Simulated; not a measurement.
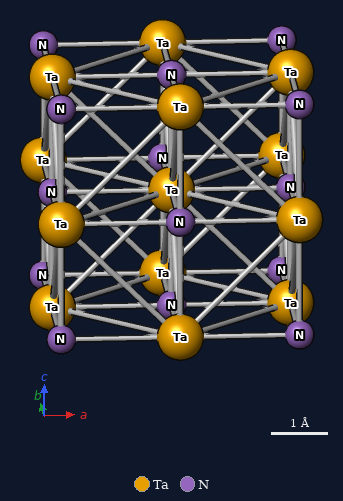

Normal modes of a crystal of TaN relaxed at 9 GPa, space group Fm-3m (No. 225), at the zone centre. A ball-and-stick model of the conventional cell (4 times the calculation's cell), seen from a free direction. Lengths and directions refer to the drawn axes.

All numbers below come from DFT PBEsol, scalar-relativistic, plane waves, PAW. (plane-wave cutoff 420 eV; k-point mesh 16 × 16 × 16; occupations fermi dirac; smearing width 0.15 eV; target pressure 9 GPa; no spin polarisation)

The frequencies depend somewhat on the k-mesh and the smearing.

> Give the spectrum at this point.

The calculation's cell holds 2 atoms, so there are 3 optical modes, in 1 level. The optical modes span T₁u. No level is unstable.

```tsv
level	symmetry	frequency (cm⁻¹)	activity
1	T₁u	441	infrared-active
```

The crystal is a metal, so free carriers screen the infrared response.

The modes drawn as arrows (one member of each degenerate set):

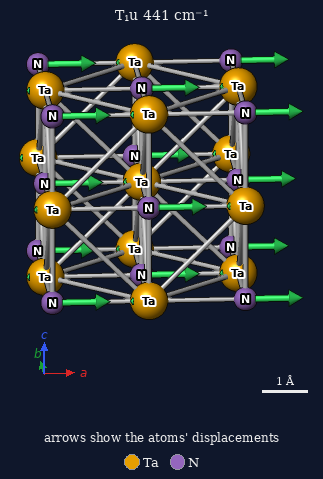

Cost: the PBEsol phonon run behind this took 29 s (wall time) on one thread of Arm Neoverse V2, with a peak memory of 0.57 GiB. Command: `dft run input.yaml --threads 1 --pin off --max-ram 3072MiB --backend cpu --events-out ev --progress --plain --runs-dir out`. The host was shared, and the program was a development build.
